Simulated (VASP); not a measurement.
System: MgCO₃, space group R-3c, 10 atoms in the primitive cell.

```cif
data_structure
_symmetry_space_group_name_H-M 'P 1'
_symmetry_Int_Tables_number 1
_cell_length_a 5.6398
_cell_length_b 5.6398
_cell_length_c 5.6398
_cell_angle_alpha 48.675
_cell_angle_beta 48.675
_cell_angle_gamma 48.675
_cell_volume 92.82
loop_
_atom_site_label
_atom_site_type_symbol
_atom_site_fract_x
_atom_site_fract_y
_atom_site_fract_z
_atom_site_occupancy
Mg1 Mg 0.00000 0.00000 0.00000 1
Mg2 Mg 0.50000 0.50000 0.50000 1
C1 C 0.25000 0.25000 0.25000 1
C2 C 0.75000 0.75000 0.75000 1
O1 O 0.52809 0.97191 0.25000 1
O2 O 0.25000 0.52809 0.97191 1
O3 O 0.97191 0.25000 0.52809 1
O4 O 0.47191 0.02809 0.75000 1
O5 O 0.75000 0.47191 0.02809 1
O6 O 0.02809 0.75000 0.47191 1
```

Method: PBEsol, VASP PAW PBE potentials, release 64 (Mg, C, O), no spin polarisation, no spin-orbit coupling, 9×9×9 k mesh, 520 eV cutoff, Gaussian smearing of 0.02 eV (VASP 6.6.1).

What does the calculation give for the electronic structure? The path is Γ–L–B1|B–Z–Γ–X|Q–F–P1–Z|L–P.

The material is gapped. The gap along this path is 4.96 eV and indirect, from the valence-band top between Γ and X to the conduction-band bottom between Z and Γ; the smallest direct gap is 5.58 eV, between Z and Γ. The top valence band spans 1.0 eV and the lowest conduction band 0.9 eV. The direct gaps are 6.04 eV at Z, 5.78 eV at F and 5.72 eV at Γ. Within the window shown, the tallest peak of the filled states lies 6.2 eV under the valence-band top, at about 10 states per eV and cell.

The PAW data sets were made with another functional. LDA, GGA and most meta-GGA functionals understate gaps. The cell was derived from a database entry in an earlier step, so it needn't be the measured one. In reduced coordinates of the cell that was run, L is (0.5, 0, 0), B1 is (0.5, 0.215, −0.215), B is (0.785, 0.5, 0.215), Z is (0.5, 0.5, 0.5), X is (0.358, 0, −0.358), Q is (0.642, 0.358, 0), F is (0.5, 0.5, 0), P1 is (0.642, 0.642, 0.215) and P is (0.785, 0.358, 0.358).

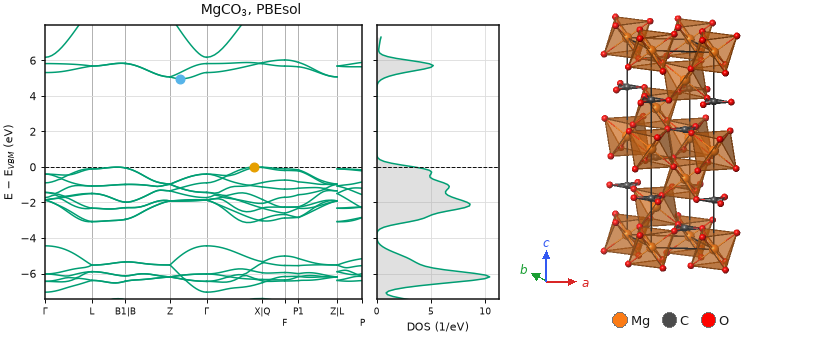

Band structure and density of states, beside the structure. Energies are counted from the top of the valence band. The DOS curve is built from the levels of the k mesh with Gaussians 0.55 eV wide, which also blur the band edges; ripples of that width can come from the mesh.

The PBEsol band structure behind this (10 atoms in its input) took 5.9 min of wall time on 4 MPI ranks of AMD EPYC 7R43 (Zen 3). Command: `mpirun -np 4 vasp_std > vasp.out`. The host was shared with other jobs.
